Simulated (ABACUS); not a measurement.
# MgSe: band-structure run (part 1 of 2)

- system: MgSe (Fm-3m, 2 atoms in the cell)
- method: Kohn-Sham DFT of a periodic cell, LDA, PseudoDojo NC SR 0.4.1 LDA standard, no spin polarisation (ABACUS 3.10.1)

The structure derives from an entry of the Crystallography Open Database. It belongs to a series of runs on one base structure; here: bands on the converged density.

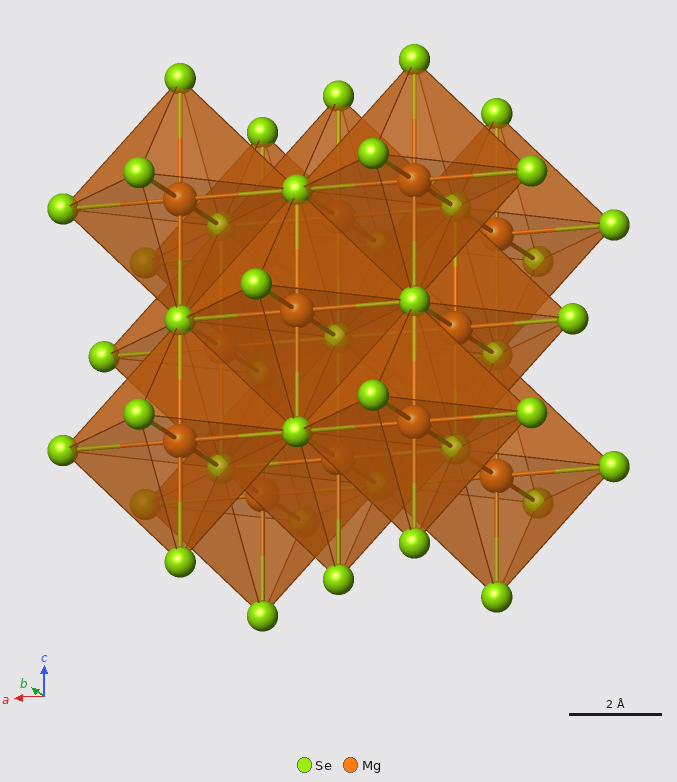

**Figure 1.** The structure (polyhedral view of the cell 4 times as large as that of the calculation, set on its symmetry axes, seen at an oblique angle; polyhedra are completed across the faces of the cell). An atom can appear more than once, as a periodic image.

### Results in brief

- outcome: converged
- space group (tolerance 0.01 Å): Fm-3m (225)
- electrons treated: 26
- gap on the band path: 1.65 eV
- hardware: 4 threads of Intel Xeon (Sapphire Rapids), 64 GiB of memory available, shared host

### Input
```
INPUT_PARAMETERS
suffix              MgSe
calculation         nscf
basis_type          pw
pseudo_dir          ./
symmetry            -1
dft_functional      pz
ecutwfc             87.0
pseudo_rcut         7
nspin               1
nbands              23
ks_solver           dav
smearing_method     fd
smearing_sigma      0.00367493
scf_thr             1e-08
scf_nmax            100
mixing_type         broyden
mixing_beta         0.7
init_chg            file
pw_diag_thr         1e-07
out_band            1
kpar                4
```

### File STRU
```
ATOMIC_SPECIES
Se 78.9710 Se.upf
Mg 24.3050 Mg.upf

LATTICE_CONSTANT
1.8897261246

LATTICE_VECTORS
0.0000000000 2.7255000000 2.7255000000
2.7255000000 0.0000000000 2.7255000000
2.7255000000 2.7255000000 0.0000000000

ATOMIC_POSITIONS
Direct

Se
0.0
1
0.5000000000 0.5000000000 0.5000000000 1 1 1

Mg
0.0
1
0.0000000000 0.0000000000 0.0000000000 1 1 1
```

### File KPT
```
K_POINTS
12
Line
0.00000000 0.00000000 0.00000000 10 // G
0.50000000 0.00000000 0.50000000 10 // X
0.50000000 0.25000000 0.75000000 10 // W
0.37500000 0.37500000 0.75000000 10 // K
0.00000000 0.00000000 0.00000000 10 // G
0.50000000 0.50000000 0.50000000 10 // L
0.62500000 0.25000000 0.62500000 10 // U
0.50000000 0.25000000 0.75000000 10 // W
0.50000000 0.50000000 0.50000000 10 // L
0.37500000 0.37500000 0.75000000 1 // K
0.62500000 0.25000000 0.62500000 10 // U
0.50000000 0.00000000 0.50000000 1 // X
```

Command:
```bash
OMP_NUM_THREADS=1 mpirun -np 4 abacus > log
```

### What the program printed
```
ABACUS v3.10.1

               Atomic-orbital Based Ab-initio Computation at UStc

 ------------------------------------------------------------------------------------

 READING GENERAL INFORMATION
                           global_out_dir = OUT.MgSe/
                           global_in_card = INPUT
                               pseudo_dir = ./
                              orbital_dir =
                                    DSIZE = 4
                                    GSIZE = 1

 READING UNITCELL INFORMATION
                                    ntype = 2
                  lattice constant (Bohr) = 1.88973
              lattice constant (Angstrom) = 1

 READING ATOM TYPE 1
                               atom label = Se
                      L=0, number of zeta = 1
                      L=1, number of zeta = 1
                      L=2, number of zeta = 1
             number of atom for this type = 1

 READING ATOM TYPE 2
                               atom label = Mg
                      L=0, number of zeta = 1
                      L=1, number of zeta = 1
                      L=2, number of zeta = 1
             number of atom for this type = 1

                        TOTAL ATOM NUMBER = 2
DIRECT COORDINATES
    atom                   x                   y                   z     mag                  vx                  vy                  vz
taud_Se1            0.5000000000        0.5000000000        0.5000000000  0.0000        0.0000000000        0.0000000000        0.0000000000
taud_Mg1            0.0000000000        0.0000000000        0.0000000000  0.0000        0.0000000000        0.0000000000        0.0000000000

                          Volume (Bohr^3) = 273.253
                             Volume (A^3) = 40.4919

 Lattice vectors: (Cartesian coordinate: in unit of a_0)
                   +0             +2.7255             +2.7255
              +2.7255                  +0             +2.7255
              +2.7255             +2.7255                  +0
 Reciprocal vectors: (Cartesian coordinate: in unit of 2 pi/a_0)
            -0.183453           +0.183453           +0.183453
            +0.183453           -0.183453           +0.183453
            +0.183453           +0.183453           -0.183453
 The esolver type has been set to : ksdft_pw

                PAO radial cut off (Bohr) = 7

 Read in pseudopotential file is Se.upf
                     pseudopotential type = NC
          exchange-correlation functional = SLAPWNOGXNOGC
                 nonlocal core correction = 1
                        valence electrons = 16
                                     lmax = 2
                           number of zeta = 3
                     number of projectors = 6
                           L of projector = 0
                           L of projector = 0
                           L of projector = 1
                           L of projector = 1
                           L of projector = 2
                           L of projector = 2
 XC functional updated to : pz
          exchange-correlation functional = PZ
                PAO radial cut off (Bohr) = 7

 Read in pseudopotential file is Mg.upf
                     pseudopotential type = NC
          exchange-correlation functional = SLAPWNOGXNOGC
                 nonlocal core correction = 0
                        valence electrons = 10
                                     lmax = 1
                           number of zeta = 3
                     number of projectors = 4
                           L of projector = 0
                           L of projector = 0
                           L of projector = 1
                           L of projector = 1
 XC functional updated to : pz
          exchange-correlation functional = PZ
     initial pseudo atomic orbital number = 14

 SETUP THE ELECTRONS NUMBER
            electron number of element Se = 16
      total electron number of element Se = 16
            electron number of element Mg = 10
      total electron number of element Mg = 10
            AUTOSET number of electrons:  = 26
                           occupied bands = 13
                                   NBANDS = 23
                                   NLOCAL = 18

%%%%%%%%%%%%%%%%%%%%%%%%%%%%%%%%%%%%%%%%%%%%%%%%%%%%%%%%%%%%%%%%%%%%%%%%%%%%%%%%%%%%%%%%%%%%%%%%%%%%%%%%%%
 Warning: the number of valence electrons in pseudopotential > 6 for Se: [Ar] 3d10 4s2 4p4
 Warning: the number of valence electrons in pseudopotential > 2 for Mg: [Ne] 3s2
 Pseudopotentials with additional electrons can yield (more) accurate outcomes, but may be less efficient.
 If you're confident that your chosen pseudopotential is appropriate, you can safely ignore this warning.
%%%%%%%%%%%%%%%%%%%%%%%%%%%%%%%%%%%%%%%%%%%%%%%%%%%%%%%%%%%%%%%%%%%%%%%%%%%%%%%%%%%%%%%%%%%%%%%%%%%%%%%%%%

 SETUP THE PLANE WAVE BASIS
 energy cutoff for charge/potential (unit:Ry) = 348
            fft grid for charge/potential = [ 45, 45, 45 ]
                        fft grid division = [ 1, 1, 1 ]
        big fft grid for charge/potential = [ 45, 45, 45 ]
                                     nbxx = 91125
                                     nrxx = 91125

 SETUP PLANE WAVES FOR CHARGE/POTENTIAL
                    number of plane waves = 29939
                         number of sticks = 1273

 PARALLEL PW FOR CHARGE/POTENTIAL
     PROC   COLUMNS(POT)             PW
        1           1273          29939
 --------------- sum -------------------
        1           1273          29939
                            number of |g| = 314
                                  max |g| = 31.3663
                                  min |g| = 0

----------- Double Check Mixing Parameters Begin ------------
mixing_type: broyden
mixing_beta: 0.7
mixing_gg0: 1
mixing_gg0_min: 0.1
mixing_ndim: 8
----------- Double Check Mixing Parameters End ------------

 SETUP K-POINTS
                                    nspin = 1
                                   nkstot = 102
K-POINTS DIRECT COORDINATES
 KPOINTS    DIRECT_X    DIRECT_Y    DIRECT_Z  WEIGHT
       1  0.00000000  0.00000000  0.00000000  1.0000
       2  0.05000000  0.00000000  0.05000000  1.0000
       3  0.10000000  0.00000000  0.10000000  1.0000
       4  0.15000000  0.00000000  0.15000000  1.0000
       5  0.20000000  0.00000000  0.20000000  1.0000
       6  0.25000000  0.00000000  0.25000000  1.0000
       7  0.30000000  0.00000000  0.30000000  1.0000
       8  0.35000000  0.00000000  0.35000000  1.0000
       9  0.40000000  0.00000000  0.40000000  1.0000
      10  0.45000000  0.00000000  0.45000000  1.0000
      11  0.50000000  0.00000000  0.50000000  1.0000
      12  0.50000000  0.02500000  0.52500000  1.0000
      13  0.50000000  0.05000000  0.55000000  1.0000
      14  0.50000000  0.07500000  0.57500000  1.0000
      15  0.50000000  0.10000000  0.60000000  1.0000
      16  0.50000000  0.12500000  0.62500000  1.0000
      17  0.50000000  0.15000000  0.65000000  1.0000
      18  0.50000000  0.17500000  0.67500000  1.0000
      19  0.50000000  0.20000000  0.70000000  1.0000
      20  0.50000000  0.22500000  0.72500000  1.0000
      21  0.50000000  0.25000000  0.75000000  1.0000
      22  0.48750000  0.26250000  0.75000000  1.0000
      23  0.47500000  0.27500000  0.75000000  1.0000
      24  0.46250000  0.28750000  0.75000000  1.0000
      25  0.45000000  0.30000000  0.75000000  1.0000
      26  0.43750000  0.31250000  0.75000000  1.0000
      27  0.42500000  0.32500000  0.75000000  1.0000
      28  0.41250000  0.33750000  0.75000000  1.0000
      29  0.40000000  0.35000000  0.75000000  1.0000
      30  0.38750000  0.36250000  0.75000000  1.0000
[... 72 further k points ...]

           k-point number in this process = 26
       minimum distributed K point number = 25

[... K-POINTS CARTESIAN COORDINATES: 26 rows ...]

[... K-POINTS DIRECT COORDINATES: 26 rows ...]

 SETUP PLANE WAVES FOR WAVE FUNCTIONS
     energy cutoff for wavefunc (unit:Ry) = 87
              fft grid for wave functions = [ 45, 45, 45 ]
                    number of plane waves = 4645
                         number of sticks = 367

 PARALLEL PW FOR WAVE FUNCTIONS
     PROC   COLUMNS(POT)             PW
        1            367           4645
 --------------- sum -------------------
        1            367           4645

 SETUP NONLOCAL PSEUDOPOTENTIALS IN PLANE WAVE BASIS
 Se non-local projectors:
 projector 1 L=0
 projector 2 L=0
 projector 3 L=1
 projector 4 L=1
 projector 5 L=2
 projector 6 L=2
 Mg non-local projectors:
 projector 1 L=0
 projector 2 L=0
 projector 3 L=1
 projector 4 L=1
      TOTAL NUMBER OF NONLOCAL PROJECTORS = 26

 Init Non-Local PseudoPotential table :
 Init Non-Local-Pseudopotential done.

                                     npwx = 3764

 Make real space PAO into reciprocal space.
       max mesh points in Pseudopotential = 701
     dq(describe PAO in reciprocal space) = 0.01
                                    max q = 1124

 number of pseudo atomic orbitals for Se is 3
WARNING: norm of atomic wavefunction # 2 of atomic type Se is 0.999995, renormalized
WARNING: norm of atomic wavefunction # 3 of atomic type Se is 0.999481, renormalized

 number of pseudo atomic orbitals for Mg is 3
WARNING: norm of atomic wavefunction # 3 of atomic type Mg is 0.994588, renormalized
```
